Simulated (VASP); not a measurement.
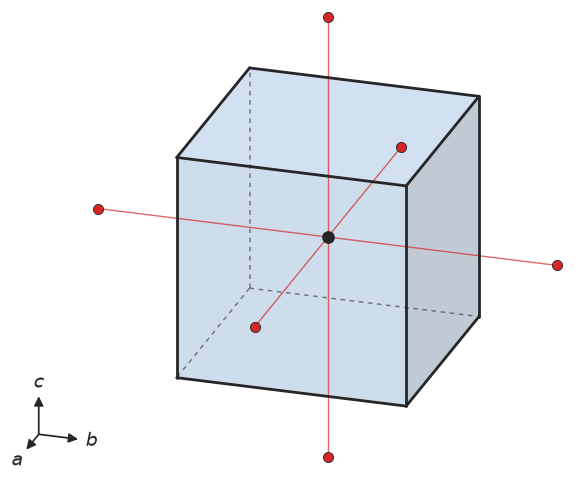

For DyZn, an entry of the Crystallography Open Database, as set up for an electronic-structure calculation: the Wigner–Seitz cell of the crystal's lattice, with lines to the lattice points that define its faces. Symmetry computed with spglib at a tolerance of 0.002 Å; standard conventional cell.

a = 3.568 Å, b = 3.568 Å, c = 3.545 Å, α = 90.00°, β = 90.00°, γ = 90.00°; space group P4/mmm, No. 123.

### Which of Fedorov's five parallelohedra is it?

A parallelepiped: 6 faces (6 with 4 edges), 12 edges, 8 vertices. Its volume is that of the primitive cell, 45.1 Å³.

### Which lattice vectors do the faces bisect?

| example | length (Å) | faces | edges of each | area (Å²) |
| --- | --- | --- | --- | --- |
| c | 3.54 | 2 | 4 | 12.7 |
| a | 3.57 | 4 | 4 | 12.6 |

The PBE single point behind this (2 atoms in its input) took 5.7 min of wall time on one MPI rank of Intel Xeon 6975P-C (Granite Rapids). Command: `mpirun -np 1 vasp_std > vasp.out`. The host was shared, so the time is rough.
